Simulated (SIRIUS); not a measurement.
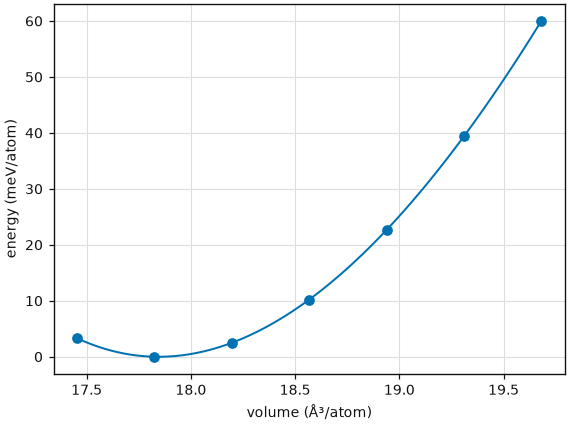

Plotted: energy against volume.

Calculation (SIRIUS 7.10.0): plane-wave DFT, no spin polarisation; energies at scaled volumes of the given cell, shape and fractions fixed, counted from the fit's minimum, third-order Birch-Murnaghan fit. Level: PBEsol.

**For which of these solids was it computed?**
A. NbC, Fm-3m (No. 225)
B. BeSe, F-43m (No. 216)
C. PbF₂, Fm-3m (No. 225)
D. YN, F-43m (No. 216)

D, YN: energy from 0.01 meV/atom to 60.02 meV/atom, V0 17.84 Å³/atom, B0 119 GPa. The others give: NbC, energy from 0.77 meV/atom to 51.43 meV/atom, V0 11.03 Å³/atom, B0 320 GPa; BeSe, energy from 0.06 meV/atom to 42.28 meV/atom, V0 16.88 Å³/atom, B0 79.7 GPa; PbF₂, energy from 0.17 meV/atom to 19.86 meV/atom, V0 17.12 Å³/atom, B0 76.5 GPa.

For PbF₂, limits of the calculation: spin-orbit coupling left out, heavy elements.

Cost: 4 timed runs behind this (PBEsol equation of state; inputs of 2 to 3 atoms) needed 3.8 to 9.3 min of wall time each, on one thread of Arm Neoverse V1 or Arm Neoverse V2. The hosts were shared with other jobs.
